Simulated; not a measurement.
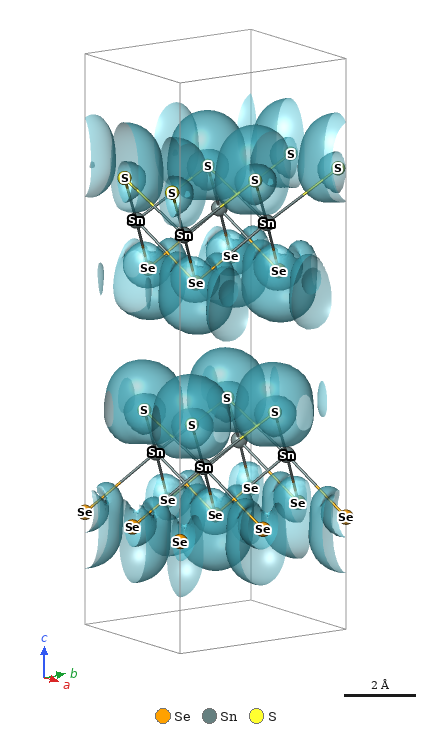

The picture shows: SnSeS (slab). Isosurface of the electron localisation function at 0.75 (cyan), seen slightly off an axis. Only the valence region is drawn (cores and ρ < 0.01 e/Å³ removed). Sticks mark near contacts.

A point of a scan over the structure, not its minimum.

All numbers below come from an electronic-structure code, DFT PBE+D3(BJ), scalar-relativistic, plane waves, PAW.

```cif
data_structure
_symmetry_space_group_name_H-M 'P 1'
_symmetry_Int_Tables_number 1
_cell_length_a 3.7452
_cell_length_b 3.7452
_cell_length_c 23.6676
_cell_angle_alpha 90.000
_cell_angle_beta 90.000
_cell_angle_gamma 120.000
_cell_volume 287.50
loop_
_atom_site_label
_atom_site_type_symbol
_atom_site_fract_x
_atom_site_fract_y
_atom_site_fract_z
_atom_site_occupancy
Se1 Se 0.00000 0.00000 0.19013 1
Sn1 Sn 0.33333 0.66667 0.25861 1
S1 S 0.66667 0.33333 0.32043 1
Se2 Se 0.16667 0.66667 0.47761 1
Sn2 Sn 0.50000 0.33333 0.54608 1
S2 S 0.83333 0.00000 0.60790 1
```

Identify the bonds, lone pairs and shells in this picture.

Answer. At this value the surface marks out two regions wrapped around S (the valence shell of each) and two regions wrapped around Se (the valence shell of each), counted in one cell of 6 atoms. Counts are for one cell; the picture repeats the cell along the surface. Along the contacts the grid gives the following. Sn–S (2.61 Å): the ELF peaks at about 0.85 in the valence shell of S, 0.8 Å from its nucleus, and is about 0.55 at the midpoint. Sn–Se (2.70 Å): the ELF is about 0.60 at the midpoint.

Does the calculation give a band gap?

Answer. It is gapped, with a Kohn–Sham gap of 0.65 eV at the computed k-points, an upper bound to the gap of this method.

Run time: the PBE+D3(BJ) single point behind this (6 atoms in its input) needed 30 s (wall time) on 4 threads of Arm Neoverse N1, with a peak memory of 0.82 GiB. Command: `dft run input.yaml --threads 4 --pin off --max-ram 12288MiB --backend cpu --events-out ev --progress --plain --runs-dir out`. The host was shared, so the time is rough. The program was a development build.
